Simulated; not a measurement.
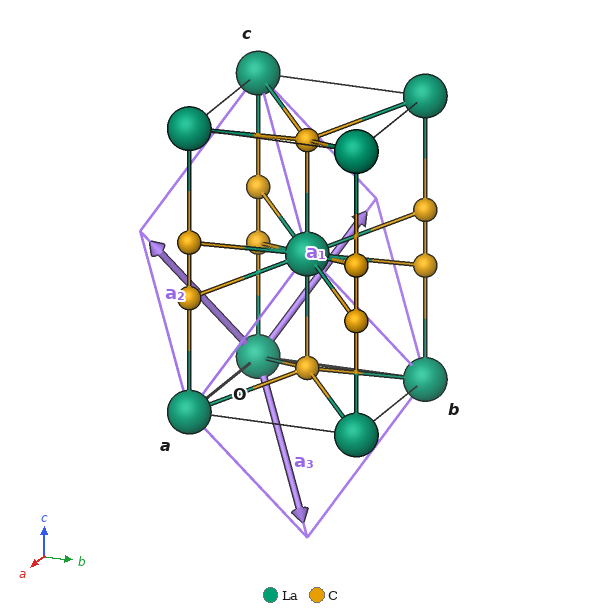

Crystal: LaC₂, the input geometry of an electronic-structure calculation (not necessarily at equilibrium). The conventional cell (thin) and a primitive cell (coloured, vectors a₁, a₂, a₃). The drawing is computed from the coordinates (standard cell, symmetry found to 0.002 Å).

a = 3.950 Å, b = 3.950 Å, c = 6.570 Å, α = 90.00°, β = 90.00°, γ = 90.00°.

What is the centring, and how are the primitive vectors built?

Answer. I, body-centred tetragonal, with lattice points at (0, 0, 0), (1/2, 1/2, 1/2). a₁ = −1/2 a + 1/2 b + 1/2 c; a₂ = 1/2 a − 1/2 b + 1/2 c; a₃ = 1/2 a + 1/2 b − 1/2 c.

Give the primitive cell's size and content.

Answer. Edges 4.312, 4.312, 4.312 Å; angles 125.48°, 125.48°, 80.75°; volume 51.26 Å³, 1/2 of the conventional cell; 3 of its 6 atoms.

Run time: the run behind this (3 atoms in its input) took 4 min (wall time) on one thread (processor not recorded). The program was a development build.
